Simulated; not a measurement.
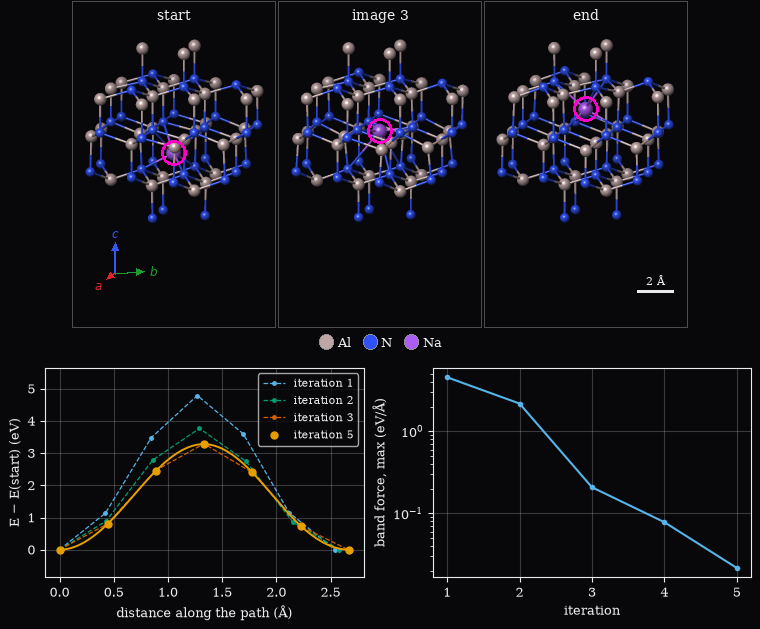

A search for the minimum-energy path of a defect cell of composition NaAl16N16 (cell charge +1) (33 atoms in the cell) by the nudged elastic band. Images are numbered from 0 (start) to 6 (end). The plot follows the band through its iterations. The picture is a ball-and-stick view of the atoms within 5.5 Å of the middle of the path, seen slightly off an axis. The moving atom is ringed, with any periodic copies. Bonds to atoms that aren't drawn are left out.

Theory: DFT PBE, scalar-relativistic, plane waves, PAW. Settings: plane-wave cutoff 420 eV; k-point mesh 2 × 2 × 2; Gaussian smearing 0.02 eV; 5 movable images; climbing image.

> Judge this run.

The run is converged, with reservations. The band converged in 5 iterations. The largest component of the band force went from 4.5 to 0.022 eV/Å. The climbing image converged on the top of the path. Its curvatures weren't checked. The first iteration put the highest image at 4.79 eV. The barrier is about 3.28 eV in both directions, with image 3 at the top; the ends have the same energy.

Limits of the set-up: the periodic images lie only 6.3 Å apart, so the values are limited by the cell's size; the cell is charged, on a uniform background, and energies carry no finite-size correction.

Cost: 89 s on 4 threads of Intel(R) Xeon(R) Platinum 8488C (Sapphire Rapids), with other jobs on the host, peak memory 1.7 GiB.
